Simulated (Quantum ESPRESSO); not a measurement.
# TaSeS (P3m1) in Quantum ESPRESSO: reference runs

Aim: a first look at TaSeS with PBE, on the cell as given and on a disturbed one.

Everything below comes from runs of Quantum ESPRESSO 7.5. Logs are shortened: lines on timing, memory, paths and dates and some standing lists are left out, and cuts for length are marked.

**1. The crystal as given**

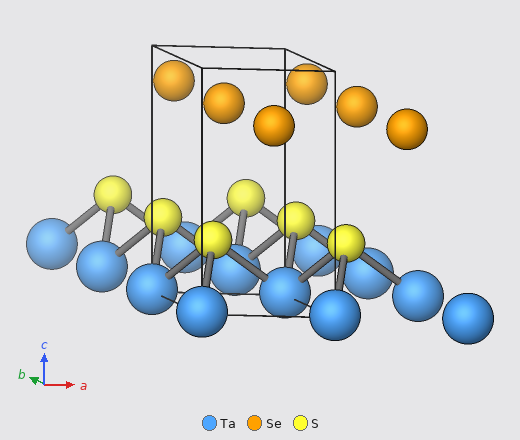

The structure, seen slightly off an axis (tantalum blue, selenium orange, sulfur yellow).

The cell comes from a database or a generator and needn't be the stable form of this composition.

**2. Single point, PBE**

Contents of pw.in:

```
&CONTROL
  calculation = 'scf'
  prefix = 'pwscf'
  outdir = './tmp'
  pseudo_dir = './pseudo'
  tprnfor = .true.
  tstress = .true.
  disk_io = 'nowf'
/
&SYSTEM
  ibrav = 0
  nat = 3
  ntyp = 3
  ecutwfc = 55
  ecutrho = 440
  nbnd = 19
  occupations = 'smearing'
  smearing = 'fd'
  degauss = 0.00367493
/
&ELECTRONS
  conv_thr = 6d-10
  electron_maxstep = 120
  mixing_beta = 0.5
/
ATOMIC_SPECIES
Ta   180.9479 Ta_pbe_v1.uspp.F.UPF
Se    78.9710 Se_pbe_v1.uspp.F.UPF
S     32.0600 s_pbe_v1.4.uspp.F.UPF
CELL_PARAMETERS angstrom
   3.4333277683    0.0000000000    0.0000000000
  -1.7166638842    2.9733490669    0.0000000000
   0.0000000000    0.0000000000    6.3999500000
ATOMIC_POSITIONS crystal
Ta     0.0000000000    0.0000000000    0.0105970000
Se     0.6666666667    0.3333333333    0.7439080000
S      0.3333333333    0.6666666667    0.2454950000
K_POINTS automatic
9 9 4 0 0 0
```

Potentials or basis: SSSP 1.3 efficiency PBE.

Command:

```
> OMP_NUM_THREADS=1 pw.x -in pw.in > pw.out
```

pw.out:

```text
This program is part of the open-source Quantum ESPRESSO suite
     for quantum simulation of materials; please cite
[... 9 lines left out ...]
     --------------------
     sticks:   dense  smooth     PW     G-vecs:    dense   smooth      PW
     Sum        1285     649    199                68721    24333    4021

     Using Slab Decomposition

     bravais-lattice index     =            0
     lattice parameter (alat)  =       6.4880  a.u.
     unit-cell volume          =     440.8942 (a.u.)^3
     number of atoms/cell      =            3
     number of atomic types    =            3
     number of electrons       =        25.00
     number of Kohn-Sham states=           19
     kinetic-energy cutoff     =      55.0000  Ry
     charge density cutoff     =     440.0000  Ry
     scf convergence threshold =      6.0E-10
     mixing beta               =       0.5000
     number of iterations used =            8  plain     mixing
     Exchange-correlation=  SLA  PW   PBX  PBC
                           (   1   4   3   4   0   0   0)

     celldm(1)=   6.488049  celldm(2)=   0.000000  celldm(3)=   0.000000
     celldm(4)=   0.000000  celldm(5)=   0.000000  celldm(6)=   0.000000

     crystal axes: (cart. coord. in units of alat)
               a(1) = (   1.000000   0.000000   0.000000 )
               a(2) = (  -0.500000   0.866025   0.000000 )
               a(3) = (   0.000000   0.000000   1.864066 )

     reciprocal axes: (cart. coord. in units 2 pi/alat)
               b(1) = (  1.000000  0.577350 -0.000000 )
               b(2) = (  0.000000  1.154701  0.000000 )
               b(3) = (  0.000000 -0.000000  0.536462 )

     PseudoPot. # 1 for Ta read from file:
     Ta_pbe_v1.uspp.F.UPF
     Pseudo is Ultrasoft + core correction, Zval = 13.0
     Generated by new atomic code, or converted to UPF format
     Using radial grid of  921 points,  7 beta functions with:
                l(1) =   0
                l(2) =   0
                l(3) =   1
                l(4) =   1
                l(5) =   2
                l(6) =   2
                l(7) =   3
     Q(r) pseudized with  6 coefficients,  rinner =    1.300   1.300   1.300
                                                       1.300   1.300   1.300
                                                       1.300

     PseudoPot. # 2 for Se read from file:
     Se_pbe_v1.uspp.F.UPF
     Pseudo is Ultrasoft + core correction, Zval =  6.0
     Generated by new atomic code, or converted to UPF format
     Using radial grid of  877 points,  6 beta functions with:
                l(1) =   0
                l(2) =   0
                l(3) =   1
                l(4) =   1
                l(5) =   2
                l(6) =   2
     Q(r) pseudized with  8 coefficients,  rinner =    1.300   1.300   1.300
                                                       1.300   1.300

     PseudoPot. # 3 for S  read from file:
     s_pbe_v1.4.uspp.F.UPF
     Pseudo is Ultrasoft + core correction, Zval =  6.0
     Generated by new atomic code, or converted to UPF format
     Using radial grid of  907 points,  6 beta functions with:
                l(1) =   0
                l(2) =   0
                l(3) =   1
                l(4) =   1
                l(5) =   2
                l(6) =   2
     Q(r) pseudized with  8 coefficients,  rinner =    1.300   1.300   1.300
                                                       1.300   1.300

     atomic species   valence    mass     pseudopotential
     Ta               13.00   180.94790     Ta( 1.00)
     Se                6.00    78.97100     Se( 1.00)
     S                 6.00    32.06000     S ( 1.00)

      6 Sym. Ops. (no inversion) found

   Cartesian axes

     site n.     atom                  positions (alat units)
         1        Ta     tau(   1) = (   0.0000000   0.0000000   0.0197535  )
         2        Se     tau(   2) = (   0.5000000   0.2886751   1.3866937  )
         3        S      tau(   3) = (  -0.0000000   0.5773503   0.4576189  )

     number of k points=    43  Fermi-Dirac smearing, width (Ry)=  0.0037
                       cart. coord. in units 2pi/alat
        k(    1) = (   0.0000000   0.0000000   0.0000000), wk =   0.0061728
        k(    2) = (   0.0000000   0.0000000   0.1341154), wk =   0.0123457
        k(    3) = (   0.0000000   0.0000000  -0.2682308), wk =   0.0061728
        k(    4) = (   0.0000000   0.1283001   0.0000000), wk =   0.0370370
        k(    5) = (   0.0000000   0.1283001   0.1341154), wk =   0.0370370
        k(    6) = (   0.0000000   0.1283001  -0.2682308), wk =   0.0370370
[... 35 lines left out ...]
        k(   42) = (  -0.1111111  -0.4490502   0.1341154), wk =   0.0740741
        k(   43) = (  -0.2222222  -0.5132002   0.1341154), wk =   0.0740741

     Dense  grid:    68721 G-vectors     FFT dimensions: (  45,  45,  81)

     Smooth grid:    24333 G-vectors     FFT dimensions: (  32,  32,  60)

     Initial potential from superposition of free atoms

     starting charge      24.9988, renormalised to      25.0000

     negative rho (up, down):  9.408E-02 0.000E+00
     Starting wfcs are   21 randomized atomic wfcs

     Self-consistent Calculation

     iteration #  1     ecut=    55.00 Ry     beta= 0.50
     Davidson diagonalization with overlap
     ethr =  1.00E-02,  avg # of iterations =  3.9

     Threshold (ethr) on eigenvalues was too large:
     Diagonalizing with lowered threshold

     Davidson diagonalization with overlap
     ethr =  4.52E-04,  avg # of iterations =  1.9

     negative rho (up, down):  9.666E-02 0.000E+00

     total energy              =    -209.75403660 Ry
     estimated scf accuracy    <       0.11791748 Ry

     iteration #  2     ecut=    55.00 Ry     beta= 0.50
     Davidson diagonalization with overlap
     ethr =  4.72E-04,  avg # of iterations =  2.0
[... 69 lines left out ...]
     iteration # 10     ecut=    55.00 Ry     beta= 0.50
     Davidson diagonalization with overlap
     ethr =  8.86E-12,  avg # of iterations =  3.9

     negative rho (up, down):  9.994E-02 0.000E+00

     End of self-consistent calculation

          k = 0.0000 0.0000 0.0000 (  3047 PWs)   bands (ev):

   -59.4662 -25.8716 -25.8716 -25.8655  -5.2483  -3.7610   2.9215   5.9377
     5.9377   7.9033   9.1882   9.1882   9.4612   9.6391   9.6391  13.2257
    13.2257  13.9592  14.8103

          k = 0.0000 0.0000 0.1341 (  3065 PWs)   bands (ev):

   -59.4662 -25.8716 -25.8716 -25.8655  -5.1633  -3.9096   3.3071   5.9471
     5.9471   6.9352   9.1389   9.1389   9.6315   9.6315   9.9692  13.3502
    13.3502  14.4471  15.0690
[... 241 lines left out ...]
          k =-0.2222-0.5132 0.1341 (  3027 PWs)   bands (ev):

   -59.4568 -26.0538 -25.9739 -25.8205  -3.4869  -3.3227   3.6632   4.5064
     5.2296   5.7579   5.8982   6.4953  10.1077  10.8802  11.8304  12.9465
    14.3907  15.2395  16.3620

     the Fermi energy is     9.4261 ev

!    total energy              =    -209.78420124 Ry
     estimated scf accuracy    <          1.5E-10 Ry
     smearing contrib. (-TS)   =      -0.00110748 Ry
     internal energy E=F+TS    =    -209.78309376 Ry

     The total energy is F=E-TS. E is the sum of the following terms:
     one-electron contribution =     -69.11460643 Ry
     hartree contribution      =      43.29800088 Ry
     xc contribution           =     -80.38691289 Ry
     ewald contribution        =    -103.57957532 Ry

     convergence has been achieved in  10 iterations

     negative rho (up, down):  9.994E-02 0.000E+00

     Forces acting on atoms (cartesian axes, Ry/au):

     atom    1 type  1   force =     0.00000000    0.00000000    0.00018634
     atom    2 type  2   force =     0.00000000    0.00000000    0.00627570
     atom    3 type  3   force =     0.00000000   -0.00000000   -0.00646205

     Total force =     0.009010     Total SCF correction =     0.000013

     Computing stress (Cartesian axis) and pressure

     negative rho (up, down):  9.994E-02 0.000E+00
          total   stress  (Ry/bohr**3)                   (kbar)     P=       -3.80
  -0.00002105  -0.00000000   0.00000000           -3.10       -0.00        0.00
  -0.00000000  -0.00002105   0.00000000           -0.00       -3.10        0.00
   0.00000000   0.00000000  -0.00003539            0.00        0.00       -5.21

=------------------------------------------------------------------------------=
   JOB DONE.
=------------------------------------------------------------------------------=
```

Run time: 56 s. Hardware: 1 thread of Arm Neoverse V2, shared host; peak memory 0.51 GiB.

What came out:

```yaml
Free_energy: -2854.2595 eV
Pressure: -0.4 GPa
Largest_force: 0.166 eV/Å
Band_gap_on_the_k_mesh: none (metal or under the smearing width)
```

Forces on the atoms (eV/Å):
```
Ta   0.000  0.000  0.005
Se   0.000  0.000  0.161
S    0.000  0.000 -0.166
```

Stress tensor (GPa, compression positive):
```
-0.31  0.00  0.00
 0.00 -0.31  0.00
 0.00  0.00 -0.52
```

Levels at points of the mesh, in eV from the Fermi level:
```tsv
k point	band 11	band 12	band 13	band 14	band 15	band 16
(0.00, 0.00, 0.00)	-0.24	-0.24	0.04	0.21	0.21	3.80
(0.00, 0.00, -0.50)	-0.34	-0.34	0.20	0.20	0.80	4.05
```

Caveat: this functional lacks dispersion, which binds the layers, so pressure and spacing across them come out too large; an odd number of electrons without spin polarisation forces a metal; a magnetic or distorted state may lie lower. Spin-orbit coupling is left out, which matters for the levels of Ta.

**3. Single point, PBE (atoms moved at random, drawn with an rms of 0.05 Å)**

Edit pw.in of step 2 so:

```diff
@@ -34,5 +34,5 @@
 ATOMIC_POSITIONS crystal
-Ta     0.0000000000    0.0000000000    0.0105970000
-Se     0.6666666667    0.3333333333    0.7439080000
-S      0.3333333333    0.6666666667    0.2454950000
+Ta     0.0231780000    0.0158180000    0.0108960000
+Se     0.6601380000    0.3341010000    0.7466250000
+S      0.3371110000    0.6754770000    0.2485320000
 K_POINTS automatic
```

Potentials or basis: SSSP 1.3 efficiency PBE.

Command:

```
> OMP_NUM_THREADS=1 pw.x -in pw.in > pw.out
```

pw.out:

```text
This program is part of the open-source Quantum ESPRESSO suite
     for quantum simulation of materials; please cite
[... 6 lines left out ...]
     --------------------
     sticks:   dense  smooth     PW     G-vecs:    dense   smooth      PW
     Sum        1285     649    199                68721    24333    4021

     Using Slab Decomposition

     bravais-lattice index     =            0
     lattice parameter (alat)  =       6.4880  a.u.
     unit-cell volume          =     440.8942 (a.u.)^3
     number of atoms/cell      =            3
     number of atomic types    =            3
     number of electrons       =        25.00
     number of Kohn-Sham states=           19
     kinetic-energy cutoff     =      55.0000  Ry
     charge density cutoff     =     440.0000  Ry
     scf convergence threshold =      6.0E-10
     mixing beta               =       0.5000
     number of iterations used =            8  plain     mixing
     Exchange-correlation=  SLA  PW   PBX  PBC
                           (   1   4   3   4   0   0   0)

     celldm(1)=   6.488049  celldm(2)=   0.000000  celldm(3)=   0.000000
[... 180 lines left out ...]
     End of self-consistent calculation

     Number of k-points >= 100: set verbosity='high' to print the bands.

     the Fermi energy is     9.4301 ev

!    total energy              =    -209.78255002 Ry
     estimated scf accuracy    <          1.4E-10 Ry
     smearing contrib. (-TS)   =      -0.00113792 Ry
     internal energy E=F+TS    =    -209.78141210 Ry

     The total energy is F=E-TS. E is the sum of the following terms:
     one-electron contribution =     -69.03513307 Ry
     hartree contribution      =      43.26353301 Ry
     xc contribution           =     -80.38885624 Ry
     ewald contribution        =    -103.62095580 Ry

     convergence has been achieved in  10 iterations

     negative rho (up, down):  1.003E-01 0.000E+00

     Forces acting on atoms (cartesian axes, Ry/au):

     atom    1 type  1   force =    -0.01801011   -0.00881286    0.01561915
     atom    2 type  2   force =     0.01194693    0.00771001   -0.00247888
     atom    3 type  3   force =     0.00606318    0.00110285   -0.01314026

     Total force =     0.032634     Total SCF correction =     0.000017

     Computing stress (Cartesian axis) and pressure

     negative rho (up, down):  1.003E-01 0.000E+00
          total   stress  (Ry/bohr**3)                   (kbar)     P=       -2.47
   0.00000152   0.00001826  -0.00004636            0.22        2.69       -6.82
   0.00001826  -0.00003556  -0.00004753            2.69       -5.23       -6.99
  -0.00004636  -0.00004753  -0.00001642           -6.82       -6.99       -2.42

=------------------------------------------------------------------------------=
   JOB DONE.
=------------------------------------------------------------------------------=
```

Wall time 2.5 min (1 thread of Arm Neoverse V2, shared host); peak memory 0.61 GiB.

What came out:

```yaml
Free_energy: -2854.2370 eV
Pressure: -0.2 GPa
Largest_force: 0.653 eV/Å
Band_gap_on_the_k_mesh: none (metal or under the smearing width)
```

Forces on the atoms (eV/Å):
```
Ta  -0.463 -0.227  0.402
Se   0.307  0.198 -0.064
S    0.156  0.028 -0.338
```

Levels at points of the mesh, in eV from the Fermi level:
| k point | band 10 | band 11 | band 12 | band 13 | band 14 | band 15 | band 16 | band 17 |
| --- | --- | --- | --- | --- | --- | --- | --- | --- |
| (0.00, 0.00, 0.00) | -1.50 | -0.45 | -0.41 | 0.05 | 0.31 | 0.41 | 3.74 | 3.77 |
| (0.00, 0.00, -0.50) | -3.23 | -0.50 | -0.49 | 0.28 | 0.37 | 0.81 | 3.99 | 4.00 |

Caveat: an odd number of electrons without spin polarisation forces a metal; a magnetic or distorted state may lie lower. The run has no spin-orbit coupling, so splittings on Ta are missing.
